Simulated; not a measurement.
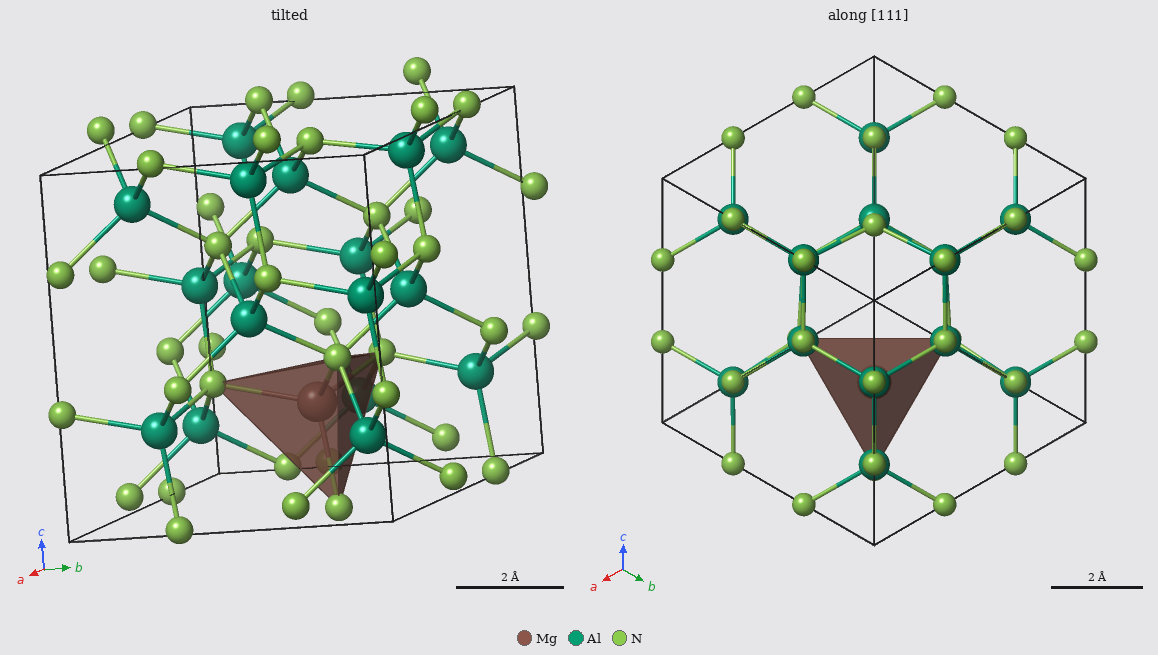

Polyhedral representation of a periodic structure, projected slightly off an axis and along [111]. The simulation cell is drawn as a box. Some neighbours outside the box are added. Cell: a = 7.387 Å, b = 7.387 Å, c = 7.387 Å, α = 78.93°, β = 78.93°, γ = 78.93°.

Chemical formula MgAl₁₇N₁₈. It takes space group R3m (No. 160) on a rhombohedral (trigonal R) lattice. There are 36 atoms in the cell: 1 Mg, 17 Al, 18 N. The polyhedra are MgN4 tetrahedra; they share no atoms with one another. Mg is surrounded by four N in a tetrahedral arrangement at about 2.0 to 2.1 Å. The coordination shell of Al holds four N in a tetrahedral arrangement at about 1.9 Å. The numbers of neighbours within bonding distance are N 4. The bonds build a three-dimensional framework.

The cell started as a structure listed in the Materials Project, repeated into a supercell with a point defect put in. The atoms were relaxed in a fixed cell with DFT PBE, scalar-relativistic, plane waves, PAW.

The PBE relaxation behind this (36 atoms in its input) needed 27 s on 8 threads of Arm Neoverse V2, with a peak memory of 1.1 GiB. The command was `dft run input.yaml --threads 8 --pin off --max-ram 16384MiB --backend cpu --events-out ev --progress --plain --runs-dir out`. The host was shared, and the program was a development build.
